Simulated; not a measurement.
A series of calculations on TePt

### Relaxation

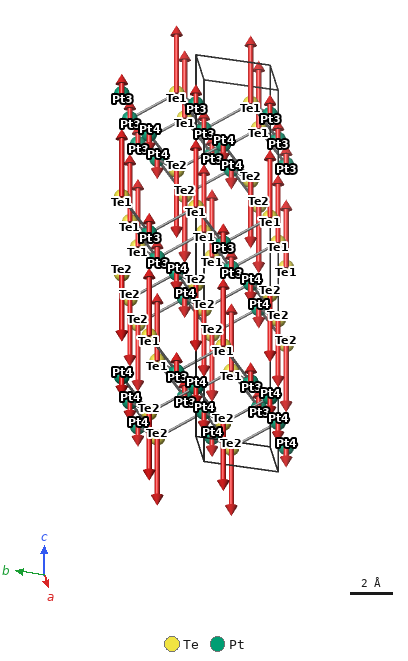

A relaxation of crystalline TePt (set up in R-3m). The starting structure is drawn; red arrows show the displacements (the part carried along by the change of the cell is left out), magnified 100 times.

The picture is a ball-and-stick view of the conventional cell (3 times the calculation's cell), repeated 2 × 2 × 1 with one cell outlined, seen from a free direction. Lengths and directions refer to the drawn axes.

Case: volume × 0.94, shape and atoms relaxed.

Computed with DFT PBEsol, scalar-relativistic, plane waves, PAW. Set-up: plane-wave cutoff 420 eV; k-point mesh 12 × 12 × 12; occupations gaussian; smearing width 0.1 eV; no spin polarisation; cell relaxed at fixed volume; force threshold 0.01 eV/Å; at most 30 steps.

Atoms of which element are displaced furthest, and by how much?

Answer. Tellurium: up to 0.034 Å, against 0.010 Å for platinum.

What did the optimiser do to the structure, and how much energy did it gain?

Answer. After 4 accepted moves (6 points after the start) the energy has fallen by 16.5 meV per cell of the calculation. The largest force component goes from 0.39 to under 0.0001 eV/Å. The pressure goes from 7.29 to 5.31 GPa. The line search rejected the trial step at point 1 of the run, counted from 0. The SCF was repeated once at an unchanged geometry on a basis and grid sized afresh for the cell, which shifted the energy by less than 0.05 meV per cell of the calculation at most. The largest moves relative to the cell, 0.034 Å, are those of Te1 and Te2. Te1 goes along +c. Largest moves by element: Te 0.034 Å, Pt 0.010 Å. The drawn cell changes at constant volume: a = b 3.901 → 3.919 Å (+0.5 %), c 19.247 → 19.074 Å (−0.9 %). Some distances before and after: Te1–Pt3 2.561 → 2.576 Å, Pt3–Pt4 2.666 → 2.678 Å. The space group stays R-3m (No. 166).

### Relaxation

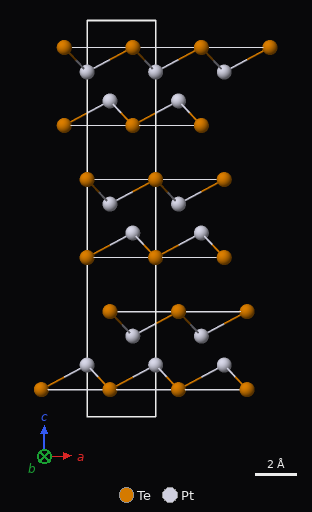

Starting structure of crystalline TePt (set up in R-3m). The picture is a polyhedral view of the conventional cell (3 times the calculation's cell), repeated 2 × 1 × 1 with one cell outlined, seen along the b axis. Lengths and directions refer to the drawn axes.

Case: volume × 0.97, shape and atoms relaxed.

Level of theory: DFT PBEsol, scalar-relativistic, plane waves, PAW.

Input
```yaml
crystal:
  lattice:
    - [1.9619331086, 1.1327226084, 6.5441253964]
    - [-1.9619331086, 1.1327226084, 6.5441253964]
    - [0.0, -2.2654452167, 6.5441253964]
  atoms:
    - { symbol: Te, position: [0.5984785785, 0.5984785785, 0.5984785785] }
    - { symbol: Te, position: [0.4015214215, 0.4015214215, 0.4015214215] }
    - { symbol: Pt, position: [0.8698131405, 0.8698131405, 0.8698131405] }
    - { symbol: Pt, position: [0.1301868595, 0.1301868595, 0.1301868595] }
basis:
  ecutwfc: 420
kpoints:
  mp_grid: { grid: [12, 12, 12] }
hamiltonian:
  xc: pbesol
scf:
  occupations: { method: gaussian, width: 0.1 }
output:
  forces: true
  stress: true
  eigenvalues: true
relax:
  adjacent_minimum: "off"
  f_tol: 0.01
  max_steps: 30
  cell: { stress_tol: 0.1, fix: [volume] }
```

Command:
```bash
dft run input.yaml --threads 1 --pin off --max-ram 2560MiB --backend cpu --events-out ev --progress --plain --runs-dir out
```

**Predict the outcome.**

The energy falls by 17.3 meV per cell of the calculation in 3 accepted moves (5 points after the start). Largest force component: 0.38 eV/Å at the start, 0.0094 eV/Å at the end. Pressure: 4.39 GPa at the start and 2.31 GPa at the end. The line search rejected the trial step at point 1 of the run, counted from 0. At 1 point the geometry stayed and the basis and grid were re-selected for the new cell (energy shift of less than 0.05 meV per cell of the calculation at most each time). The largest moves relative to the cell, 0.037 Å, are those of Te1 and Te2. Te1 goes along +c. By element the largest moves are Te 0.037 Å, Pt 0.011 Å. The drawn cell changes at constant volume: a = b 3.924 → 3.942 Å (+0.5 %), c 19.632 → 19.449 Å (−0.9 %). Some distances before and after: Te1–Pt3 2.572 → 2.588 Å, Pt3–Pt4 2.680 → 2.694 Å. The space group stays R-3m (No. 166).

Step by step:

```json
{"step": "0", "E − E(0), meV/atom": "0.00", "largest force component, eV/Å": "0.3828", "pressure, GPa": "4.39", "note": ""}
{"step": "1", "E − E(0), meV/atom": "34.47", "largest force component, eV/Å": "1.0166", "pressure, GPa": "-2.24", "note": "rejected"}
{"step": "2", "E − E(0), meV/atom": "-4.23", "largest force component, eV/Å": "0.0549", "pressure, GPa": "2.21", "note": ""}
{"step": "3", "E − E(0), meV/atom": "-4.31", "largest force component, eV/Å": "0.0304", "pressure, GPa": "2.32", "note": ""}
{"step": "4", "E − E(0), meV/atom": "-4.32", "largest force component, eV/Å": "0.0094", "pressure, GPa": "2.31", "note": ""}
{"step": "5", "E − E(0), meV/atom": "-4.33", "largest force component, eV/Å": "0.0094", "pressure, GPa": "2.31", "note": "same geometry, new basis"}
```

After the run, drawn alike:

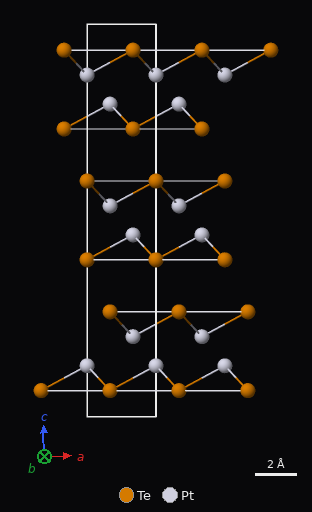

### A change

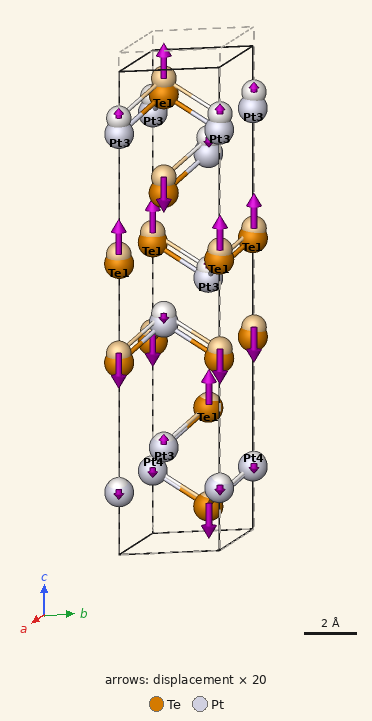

A crystal of TePt (set up in R-3m), drawn pale, and a changed version of it, drawn solid. The purple arrows show how the atoms are displaced (without the part that the change of the cell carries along), magnified 20 times. Style: ball-and-stick. Shown: the conventional cell (3 times the calculation's cell), slightly off an axis. Lengths and directions refer to the drawn axes.

Method: DFT PBEsol, scalar-relativistic, plane waves, PAW. Settings: plane-wave cutoff 420 eV; k-point mesh 12 × 12 × 12; occupations gaussian; smearing width 0.1 eV; no spin polarisation.

### Describe the change and its computed effect.

The volume is changed by −6.0 %. The cell's shape and the atoms are relaxed at that volume. The energy rises by 20.6 meV per atom. The pressure goes from 0.0 to 5.3 GPa. The volume changes by −6.0 %, with a = b 3.964 → 3.919 Å (−1.1 %), c 19.833 → 19.074 Å (−3.8 %). The largest moves relative to the cell, 0.071 Å, are those of Te atoms. Largest moves by element: Te 0.071 Å, Pt 0.021 Å. Near-neighbour distances before and after: Pt–Te 2.598 → 2.576 Å. The space group stays R-3m (No. 166).

Wall times with 4 atoms in the input: PBEsol single point, 3.2 min; PBEsol fixed-volume relaxation (2 runs), 3.9 to 4.3 min each. They ran on one thread of Arm Neoverse V1. Each time covers all that its run computed. The hosts were shared with other jobs. The program was a development build.
